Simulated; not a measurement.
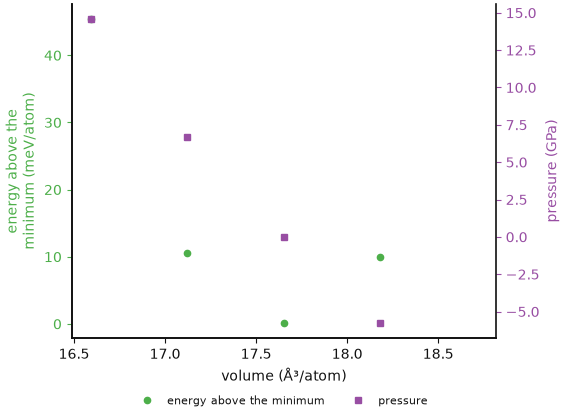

The picture above shows the energy above the minimum and pressure against volume for Ta, space group Im-3m (No. 229).

Structure:
```xyz
1
Lattice="-1.6403 1.6403 1.6403 1.6403 -1.6403 1.6403 1.6403 1.6403 -1.6403" Properties=species:S:1:pos:R:3 pbc="T T T"
Ta    0.0000    0.0000    0.0000
```

Computed with an electronic-structure code: third-order Birch-Murnaghan fit to density functional energies at scaled volumes of the given relaxed cell, shape and atoms relaxed at each volume (as far as symmetry leaves them free); energies count from the fitted minimum; plane waves with PAW datasets, Γ-centred k mesh. Level: PBEsol, no spin polarisation.

| setting | value |
| --- | --- |
| wave cutoff | 420 eV |
| k mesh | 18×18×18 |
| occupations | Gaussian |
| smearing width | 0.1 eV |

The point at volume 18.711 Å³/atom is left out of the plot. What does the calculation give there?

| volume (Å³/atom) | energy above the minimum (meV/atom) | pressure (GPa) |
| --- | --- | --- |
| 18.711 | 37.6 | −10.80 |

Wall time of the runs, where recorded: PBEsol single point (4 runs), 2.1 to 2.9 s each on one thread of Arm Neoverse V1; PBEsol cell relaxation, 3.3 s on 2 threads of Intel Xeon 6975P-C (Granite Rapids). This isn't a like-for-like benchmark. The hosts were shared with other jobs. The program was a development build.
